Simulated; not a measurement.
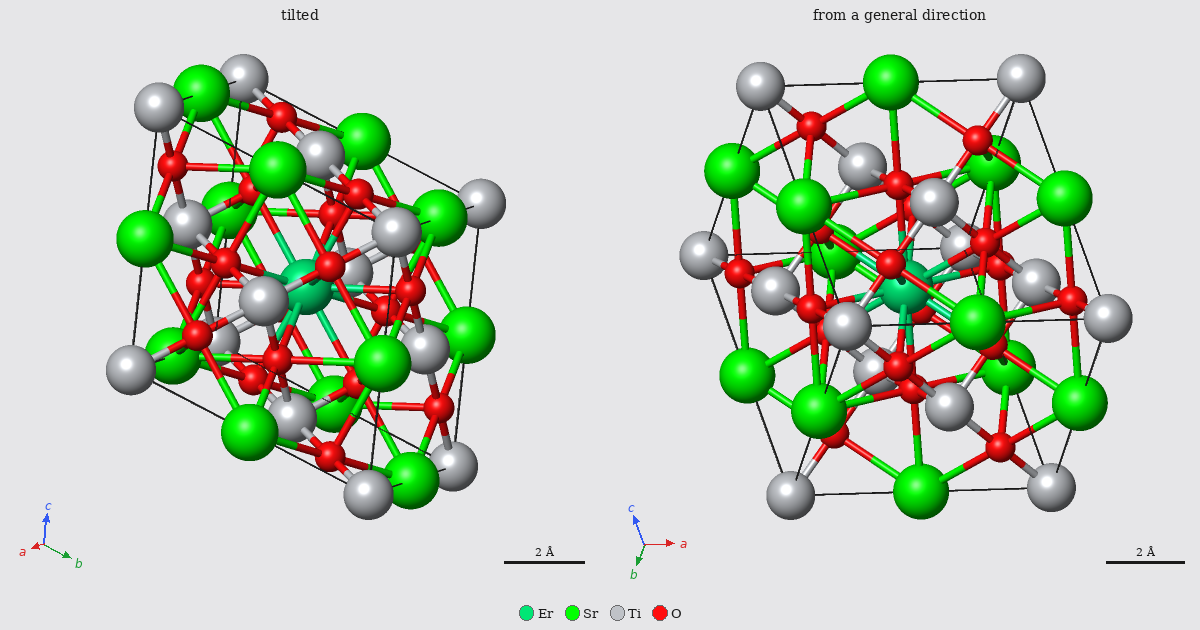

Ball-and-stick model, viewed slightly off an axis and from a general direction. The lines enclose the supercell; boundary atoms appear with their images. The host is SrTiO3, in a cell of 20 sites, and the cell is neutral.

Name the defect and give its surroundings.

Answer. Erbium on a strontium site (a substitutional impurity). It is bonded to twelve O in a cuboctahedral arrangement at about 2.8 Å.

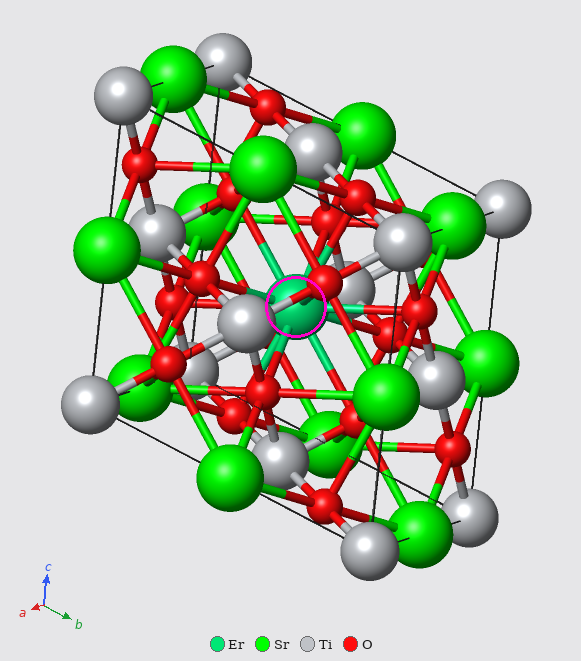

The same cell with a ring at the defect's site.

The atoms were relaxed in the host's cell with DFT PBE+U, scalar-relativistic, plane waves, PAW.

Time and hardware: the PBE+U relaxation behind this took 8.2 s (wall time) on 8 threads of Intel Xeon 6975P-C (Granite Rapids). Shared machine; development build.
